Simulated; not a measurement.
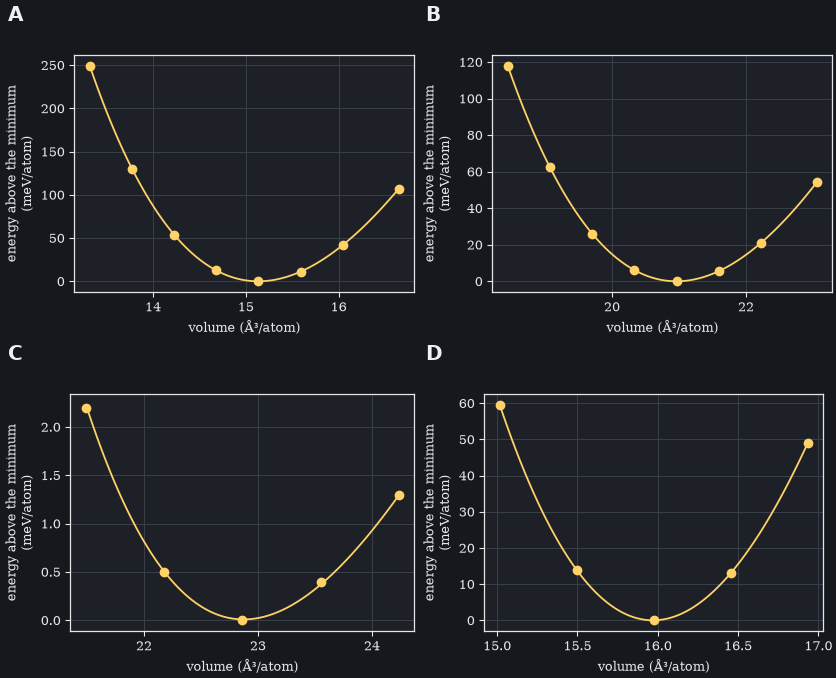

Each panel shows the energy above the minimum against volume for one of these solids: Pt, P6_3/mmc (No. 194); S, R-3 (No. 148); TiSb₂, I4/mcm (No. 140); W, Fm-3m (No. 225).

How it was computed, with an electronic-structure code: third-order Birch-Murnaghan fit to density functional energies at scaled volumes of the given relaxed cell, shape and atoms relaxed at each volume (as far as symmetry leaves them free); energies count from the fitted minimum; plane waves with PAW datasets, Γ-centred k mesh. Level: PBEsol, no spin polarisation.

> Which panel belongs to which solid?

A is Pt (energy above the minimum from 0.0 meV/atom to 248.8 meV/atom, V0 15.13 Å³/atom, B0 278 GPa); B is TiSb₂ (energy above the minimum from 0.0 meV/atom to 117.7 meV/atom, V0 20.96 Å³/atom, B0 98.8 GPa); C is S (energy above the minimum from 0.0 meV/atom to 2.2 meV/atom, V0 22.87 Å³/atom, B0 6.56 GPa); D is W (energy above the minimum from 0.1 meV/atom to 59.4 meV/atom, V0 15.97 Å³/atom, B0 300 GPa).

For S, limits of the calculation: pressure derivative unusual.

Timing: 26 of the runs behind this took 1.4 to 95 s of wall time each (median 28 s), on 1 to 2 threads of various Arm Neoverse and Intel Xeon processors. The hosts were shared with other jobs. The program was a development build.
